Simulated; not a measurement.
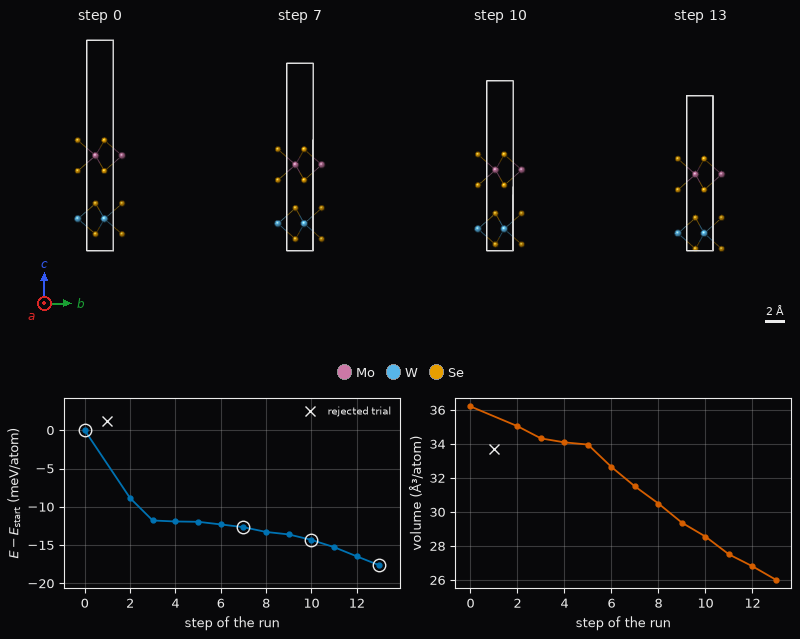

Frames of a relaxation of crystalline MoWSe₄ (built on the database structure type), marked on the history of the run. The picture is a ball-and-stick view of the cell of the calculation, reduced to other axes, seen along the a axis. Lengths and directions refer to the drawn axes.

Theory: DFT, PBE-D3(BJ), plane waves, PAW.

The input:
```yaml
crystal:
  lattice:
    - [2.8744086588, -1.6598471341, 0.0]
    - [2.8744086588, 1.6598471341, 0.0]
    - [-0.0051069026, 0.0, 22.7667863157]
  atoms:
    - { symbol: Mo, position: [0.33267441, 0.33267441, 0.45126469] }
    - { symbol: W, position: [0.66746582, 0.66746582, 0.1506223] }
    - { symbol: Se, position: [0.66604922, 0.66604922, 0.52385215] }
    - { symbol: Se, position: [0.3340235, 0.3340235, 0.07762295] }
    - { symbol: Se, position: [0.33409304, 0.33409304, 0.22365931] }
    - { symbol: Se, position: [0.66593527, 0.66593527, 0.3785826] }
kpoints:
  mp_grid: { grid: [12, 12, 2] }
hamiltonian:
  xc: pbe
  dispersion: d3bj
scf:
  occupations: { method: fermi_dirac, width: 0.02 }
relax:
  f_tol: 0.005
  cell: {}
```

Command:
```bash
dft run input.yaml --threads 4 --pin off --max-ram 5529MiB --backend cpu --events-out ev --progress --plain --runs-dir out
```

Question: What happens along the run?

Answer: The run was cut off at its time limit before it had confirmed the relaxation, so the last structure need not be the relaxed one. The largest moves relative to the cell, 1.13 Å, are those of Se3 and Se4. Se3 goes along +c. Largest moves by element: Se 1.13 Å, Mo 0.67 Å, W 0.66 Å. The drawn cell changes as follows: a 3.319 → 3.277 Å (−1.3 %), b 3.320 → 3.277 Å (−1.3 %), c 22.767 → 16.784 Å (−26.3 %); the volume changes by −28.2 %. Near-neighbour distances that change, for instance: W2–Se5 2.538 → 2.525 Å. The space group stays Cm (No. 8). After 12 accepted moves (13 points after the start) the energy has fallen by 17.6 meV per atom. Largest force component: 0.25 eV/Å at the start, 0.26 eV/Å at the end. The pressure goes from −0.72 to 0.15 GPa. The line search rejected the trial step at point 1 of the run, counted from 0. From step 0 to 7: Se atoms move most (0.34 Å), volume −13.0 %, energy −12.7 meV per atom. From step 7 to 10: Se atoms move most (0.47 Å), volume −9.4 %, energy −1.7 meV per atom. From step 10 to 13: Se atoms move most (0.43 Å), volume −8.9 %, energy −3.3 meV per atom.

| step | E − E(0), meV/atom | largest force component, eV/Å | pressure, GPa | volume, Å³/atom | note |
| --- | --- | --- | --- | --- | --- |
| 0 | 0.00 | 0.2546 | -0.72 | 36.207 |  |
| 1 | 1.22 | 0.4537 | 0.18 | 33.683 | rejected |
| 2 | -8.85 | 0.0559 | -0.31 | 35.046 |  |
| 3 | -11.78 | 0.0878 | -0.05 | 34.327 |  |
| 4 | -11.92 | 0.0164 | -0.01 | 34.095 |  |
| 5 | -11.96 | 0.0019 | 0.00 | 33.965 |  |
| 6 | -12.30 | 0.0832 | 0.16 | 32.647 |  |
| 7 | -12.66 | 0.1104 | 0.24 | 31.505 |  |
| 8 | -13.28 | 0.0422 | 0.04 | 30.497 |  |
| 9 | -13.61 | 0.1723 | 0.30 | 29.370 |  |
| 10 | -14.32 | 0.2007 | 0.35 | 28.556 |  |
| 11 | -15.27 | 0.1442 | -0.05 | 27.509 |  |
| 12 | -16.47 | 0.1799 | 0.08 | 26.810 |  |
| 13 | -17.64 | 0.2587 | 0.15 | 26.015 |  |

Time and hardware: a run of the PBE-D3(BJ) relaxation behind this (6 atoms in its input) was stopped at its time limit after 5.7 min of wall time on 4 threads of Arm Neoverse V1, with a peak memory of 1.1 GiB. The host was shared with other jobs. The program was a development build.
